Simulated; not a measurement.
**Sn$_{15}$O$_{16}$ (charge −1): geometry relaxation (part 3 of 3)**

The same run, continued: Sn$_{15}$O$_{16}$ (defect cell, 31 atoms in the cell, total charge −1); DFT PBE, scalar-relativistic, plane waves, PAW, spin-polarised; cutoff 420 eV, 3×3×3 k-mesh, Gaussian smearing of 0.02 eV, collinear spins. The structure derives from a Materials Project entry. It belongs to a series of runs on one base structure; here: Sn vacancy (site c), charge -1, atoms relaxed at the host's cell, started again with a moment of 3 μB.

### File populations.tsv, continued
```
12	Sn	0_5S	-	0.815256	0.815259
12	Sn	1_5P	-	0.777431	0.777430
12	Sn	2_4D	-	4.997405	4.997405
13	Sn	0_5S	-	0.794873	0.794877
13	Sn	1_5P	-	0.791178	0.791178
13	Sn	2_4D	-	4.996966	4.996966
14	Sn	0_5S	-	0.794873	0.794877
14	Sn	1_5P	-	0.791178	0.791178
14	Sn	2_4D	-	4.996966	4.996966
15	O	0_2S	-	0.895354	0.895355
15	O	1_2P	-	2.486255	2.486260
16	O	0_2S	-	0.892245	0.892245
16	O	1_2P	-	2.488535	2.488540
17	O	0_2S	-	0.895354	0.895355
17	O	1_2P	-	2.486255	2.486260
18	O	0_2S	-	0.883420	0.883420
18	O	1_2P	-	2.506315	2.506319
19	O	0_2S	-	0.892245	0.892245
19	O	1_2P	-	2.488535	2.488540
20	O	0_2S	-	0.892245	0.892245
20	O	1_2P	-	2.488535	2.488540
21	O	0_2S	-	0.883420	0.883420
21	O	1_2P	-	2.506315	2.506319
22	O	0_2S	-	0.892245	0.892245
22	O	1_2P	-	2.488535	2.488540
23	O	0_2S	-	0.892245	0.892245
23	O	1_2P	-	2.488535	2.488540
24	O	0_2S	-	0.892245	0.892245
24	O	1_2P	-	2.488535	2.488540
25	O	0_2S	-	0.895354	0.895355
25	O	1_2P	-	2.486255	2.486260
26	O	0_2S	-	0.883420	0.883420
26	O	1_2P	-	2.506315	2.506319
27	O	0_2S	-	0.895354	0.895355
27	O	1_2P	-	2.486255	2.486260
28	O	0_2S	-	0.883420	0.883420
28	O	1_2P	-	2.506315	2.506319
29	O	0_2S	-	0.892245	0.892245
29	O	1_2P	-	2.488535	2.488540
30	O	0_2S	-	0.892245	0.892245
30	O	1_2P	-	2.488535	2.488540
```

### Trajectory as extended XYZ (Å, eV, eV/Å), 2 frames, from step=1 to step=2
```
31
Lattice="-7.7365 0.0000 -5.0662 7.7365 0.0000 -5.0662 0.0000 -7.7365 5.0662" Properties=species:S:1:pos:R:3:forces:R:3 step=1 energy=-99433.47402
Sn   -3.8683   -5.7433    1.1348    0.0000  -0.0146   0.0022
Sn    0.0591   -1.9341   -3.9315   -0.0146   0.0000   0.0022
Sn   -0.0591   -1.9341    1.1348    0.0146   0.0000   0.0022
Sn    0.0000   -5.8024    1.2015    0.0000   0.0000   0.0053
Sn    0.0000   -5.8024   -3.8648    0.0000   0.0000   0.0053
Sn   -3.8683   -1.9341   -3.9340    0.0000   0.0000  -0.0100
Sn    3.8683   -5.8615    1.1348    0.0000   0.0146   0.0022
Sn   -1.8904    0.0437   -6.1913   -0.0094  -0.0094   0.0039
Sn   -1.8904   -3.9120   -6.1913   -0.0094   0.0094   0.0039
Sn   -5.8461    0.0437   -6.1913    0.0094  -0.0094   0.0039
Sn    1.9845   -0.0503   -6.2028   -0.0035   0.0035  -0.0090
Sn    1.9845   -3.8179   -6.2028   -0.0035  -0.0035  -0.0090
Sn    1.8904   -3.9120   -1.1250    0.0094   0.0094   0.0039
Sn    5.7521   -0.0503   -6.2028    0.0035   0.0035  -0.0090
Sn   -1.9845   -3.8179   -1.1365    0.0035  -0.0035  -0.0090
O    -1.9259   -1.9341   -5.0725    0.0125   0.0000  -0.0001
O     5.8426   -5.7929    0.0498    0.0046  -0.0101   0.0017
O     1.9259   -1.9341   -0.0063   -0.0125   0.0000  -0.0001
O     1.7539   -1.9341   -5.2063    0.0044   0.0000  -0.0005
O    -5.8426   -5.8119    0.0498   -0.0046   0.0101   0.0017
O     1.8939   -5.7929    0.0498   -0.0046  -0.0101   0.0017
O    -1.7539   -1.9341   -0.1401   -0.0044   0.0000  -0.0005
O    -1.8939   -5.8119    0.0498    0.0046   0.0101   0.0017
O    -0.0095   -3.9085   -5.0164    0.0101  -0.0046   0.0017
O     0.0095   -7.6963   -5.0164   -0.0101   0.0046   0.0017
O     3.8683   -3.8764   -0.0063    0.0000  -0.0125  -0.0001
O    -3.8683   -4.0485   -0.1401    0.0000   0.0044  -0.0005
O    -3.8683   -7.7283   -0.0063    0.0000   0.0125  -0.0001
O     3.8683   -7.5563   -0.1401    0.0000  -0.0044  -0.0005
O     0.0095   -3.9085    0.0498   -0.0101  -0.0046   0.0017
O    -0.0095   -7.6963    0.0498    0.0101   0.0046   0.0017
31
Lattice="-7.7365 0.0000 -5.0662 7.7365 0.0000 -5.0662 0.0000 -7.7365 5.0662" Properties=species:S:1:pos:R:3:forces:R:3 step=2 energy=-99433.47402
Sn   -3.8683   -5.7433    1.1348    0.0000  -0.0145   0.0021
Sn    0.0591   -1.9341   -3.9315   -0.0145   0.0000   0.0021
Sn   -0.0591   -1.9341    1.1348    0.0145   0.0000   0.0021
Sn    0.0000   -5.8024    1.2015    0.0000   0.0000   0.0053
Sn    0.0000   -5.8024   -3.8648    0.0000   0.0000   0.0053
Sn   -3.8683   -1.9341   -3.9340    0.0000   0.0000  -0.0100
Sn    3.8683   -5.8615    1.1348    0.0000   0.0145   0.0021
Sn   -1.8904    0.0437   -6.1913   -0.0093  -0.0093   0.0039
Sn   -1.8904   -3.9120   -6.1913   -0.0093   0.0093   0.0039
Sn   -5.8461    0.0437   -6.1913    0.0093  -0.0093   0.0039
Sn    1.9845   -0.0503   -6.2028   -0.0034   0.0034  -0.0089
Sn    1.9845   -3.8179   -6.2028   -0.0034  -0.0034  -0.0089
Sn    1.8904   -3.9120   -1.1250    0.0093   0.0093   0.0039
Sn    5.7521   -0.0503   -6.2028    0.0034   0.0034  -0.0089
Sn   -1.9845   -3.8179   -1.1365    0.0034  -0.0034  -0.0089
O    -1.9259   -1.9341   -5.0725    0.0125   0.0000  -0.0001
O     5.8426   -5.7929    0.0498    0.0046  -0.0101   0.0017
O     1.9259   -1.9341   -0.0063   -0.0125   0.0000  -0.0001
O     1.7539   -1.9341   -5.2063    0.0044   0.0000  -0.0006
O    -5.8426   -5.8119    0.0498   -0.0046   0.0101   0.0017
O     1.8939   -5.7929    0.0498   -0.0046  -0.0101   0.0017
O    -1.7539   -1.9341   -0.1401   -0.0044   0.0000  -0.0006
O    -1.8939   -5.8119    0.0498    0.0046   0.0101   0.0017
O    -0.0095   -3.9085   -5.0164    0.0101  -0.0046   0.0017
O     0.0095   -7.6963   -5.0164   -0.0101   0.0046   0.0017
O     3.8683   -3.8764   -0.0063    0.0000  -0.0125  -0.0001
O    -3.8683   -4.0485   -0.1401    0.0000   0.0044  -0.0006
O    -3.8683   -7.7283   -0.0063    0.0000   0.0125  -0.0001
O     3.8683   -7.5563   -0.1401    0.0000  -0.0044  -0.0006
O     0.0095   -3.9085    0.0498   -0.0101  -0.0046   0.0017
O    -0.0095   -7.6963    0.0498    0.0101   0.0046   0.0017
```

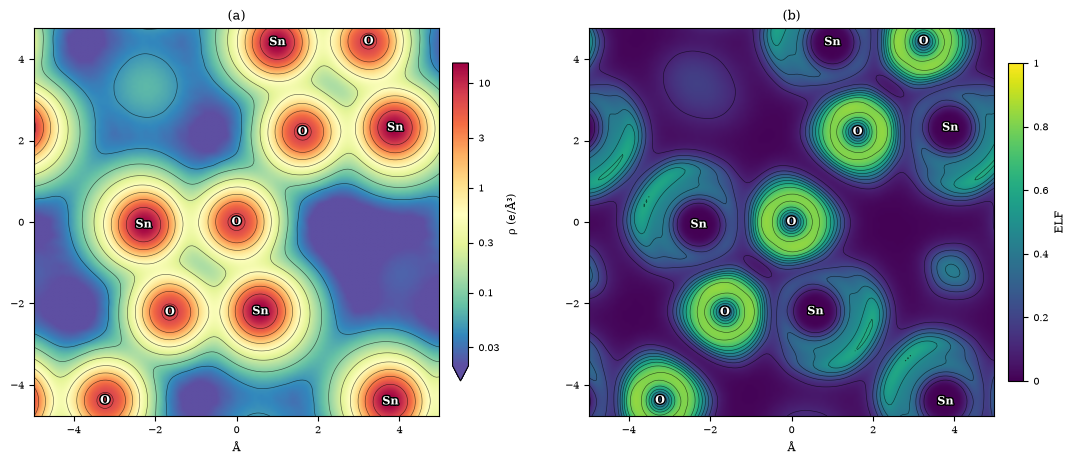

Fig. 1: (a) valence charge density (pseudo); (b) electron localisation function on the (100) plane of the calculation cell. Atoms in the plane: Sn and O. Sn–O (2.22 Å): ρ at the midpoint is about 0.48 e/Å³; the ELF is about 0.20 at the midpoint; no shared pair; the contact is polar. Sn–O (2.27 Å): ρ is about 0.43 e/Å³ halfway; the ELF is about 0.20 at the midpoint (no shared pair; the contact is polar). Away from the nuclei the density in this plane falls to 0.007 e/Å³ at its lowest. The fields are those of the smooth PAW valence density.

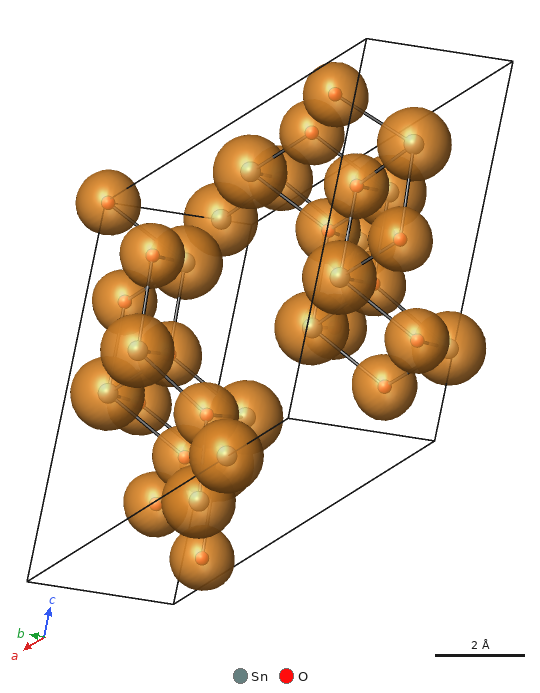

Fig. 2: Isosurface of the valence pseudo-density at 1 e/Å³ (orange), seen at an oblique angle. Sticks mark near contacts. The outline is the calculation cell. At this value the density breaks into separate islands; it holds about 65 % of the electrons treated as valence (semicore included). It is pinched off along the Sn–O (2.12 Å), Sn–O (2.22 Å), Sn–O (2.27 Å) and Sn–O (2.32 Å) contacts. On the grid the lowest density along these lines, outside the cores, is 0.59 e/Å³ (Sn–O, 2.12 Å), 0.48 e/Å³ (Sn–O, 2.22 Å), 0.43 e/Å³ (Sn–O, 2.27 Å) and 0.38 e/Å³ (Sn–O, 2.32 Å).

The run was set up as follows.

### Input file
```yaml
crystal:
  lattice:
    - [-7.7365256589, 0.0, -5.0662403107]
    - [7.7365256589, 0.0, -5.0662403107]
    - [0.0, -7.7365256589, 5.0662403107]
  atoms:
    - { symbol: Sn, position: [0.5091876427, 0.0091876427, 0.7423616895] }
    - { symbol: Sn, position: [0.5091876427, 0.5168259532, 0.25] }
    - { symbol: Sn, position: [0.0168259532, 0.0091876427, 0.25] }
    - { symbol: Sn, position: [0.2564242563, 0.2564242563, 0.75] }
    - { symbol: Sn, position: [0.7564242563, 0.7564242563, 0.75] }
    - { symbol: Sn, position: [0.7632581384, 0.2632581384, 0.25] }
    - { symbol: Sn, position: [0.0168259532, 0.5168259532, 0.7576383105] }
    - { symbol: Sn, position: [0.7303819038, 0.4860331022, -0.0056511984] }
    - { symbol: Sn, position: [0.9860331022, 0.7416843006, 0.5056511984] }
    - { symbol: Sn, position: [0.9860331022, 0.2303819038, -0.0056511984] }
    - { symbol: Sn, position: [0.4871663509, 0.743672047, 0.0065056961] }
    - { symbol: Sn, position: [0.7306606548, 0.9871663509, 0.4934943039] }
    - { symbol: Sn, position: [0.2416843006, 0.4860331022, 0.5056511984] }
    - { symbol: Sn, position: [0.243672047, 0.9871663509, 0.0065056961] }
    - { symbol: Sn, position: [0.4871663509, 0.2306606548, 0.4934943039] }
    - { symbol: O, position: [0.7500923556, 0.5011503925, 0.25] }
    - { symbol: O, position: [-0.0081296505, 0.7470676601, 0.7487679255] }
    - { symbol: O, position: [0.0011503925, 0.2500923556, 0.25] }
    - { symbol: O, position: [0.5254717481, 0.7521734263, 0.25], spin: 0.75 }
    - { symbol: O, position: [0.7482997346, -0.0068975759, 0.7512320745] }
    - { symbol: O, position: [0.2470676601, 0.4918703495, 0.7487679255] }
    - { symbol: O, position: [0.2521734263, 0.0254717481, 0.25], spin: 0.75 }
    - { symbol: O, position: [0.4931024241, 0.2482997346, 0.7512320745] }
    - { symbol: O, position: [0.7482997346, 0.7470676601, 0.5051973105] }
    - { symbol: O, position: [0.9918703495, 0.9931024241, 0.9948026895] }
    - { symbol: O, position: [0.0011503925, 0.5011503925, 0.5010580369] }
    - { symbol: O, position: [0.5254717481, 0.0254717481, 0.5232983218], spin: 0.75 }
    - { symbol: O, position: [0.7500923556, 0.2500923556, 0.9989419631] }
    - { symbol: O, position: [0.2521734263, 0.7521734263, 0.9767016782], spin: 0.75 }
    - { symbol: O, position: [0.2470676601, 0.2482997346, 0.5051973105] }
    - { symbol: O, position: [0.4931024241, 0.4918703495, 0.9948026895] }
  host:
    lattice:
      - [3.8682628294, 0.0, 0.0]
      - [0.0, 3.8682628294, 0.0]
      - [0.0, 0.0, 5.0662403107]
    atoms:
      - { symbol: Sn, position: [0.0, 0.5, 0.2287756745] }
      - { symbol: Sn, position: [0.5, 0.0, 0.7712243255] }
      - { symbol: O, position: [0.5, 0.5, 0.0] }
      - { symbol: O, position: [0.0, 0.0, 0.0] }
total_charge: -1
basis:
  ecutwfc: 420
  xc_grid: 2
kpoints:
  mp_grid: { grid: [3, 3, 3], shift: [0.0, 0.0, 0.0] }
hamiltonian:
  xc: pbe
scf:
  occupations: { method: gaussian, width: 0.02 }
output:
  forces: true
  stress: false
  eigenvalues: true
  populations: true
  charged_corrections:
    defect_position: [0.26061216, 0.76061216, 0.25]
    epsilon: [[22.126, 0.0, 0.0], [0.0, 22.126, 0.0], [0.0, 0.0, 11.7743]]
  write_density: true
  write_potential: true
  elf: true
  volumetric_format: npy
magnetization:
  spin_polarized: true
relax:
  adjacent_minimum: "off"
  f_tol: 0.025
  max_steps: 45
```

Launched with:
```bash
dft run input.yaml --threads 4 --pin off --max-ram 10240MiB --backend cpu --events-out ev --progress --plain --runs-dir out
```

### Key numbers

```tsv
quantity	value
outcome	converged
electrons treated	307
free energy	−99433.4740 eV
Fermi energy	7.808 eV
gap on the k-point mesh	none (metallic)
net moment of the cell	0.00 μB
integrated absolute moment	0.00 μB
final volume	606.47 Å³
largest force (length of the vector) at the end	0.015 eV/Å
hardware	4 threads of Intel Xeon @ 2.50GHz (Skylake/Cascade Lake), 189 GiB of memory available, shared host
wall time	5.2 min (CPU time 19 min)
peak memory	2.8 GiB
```

### Notes

The program warns: starting moments were lost or changed.
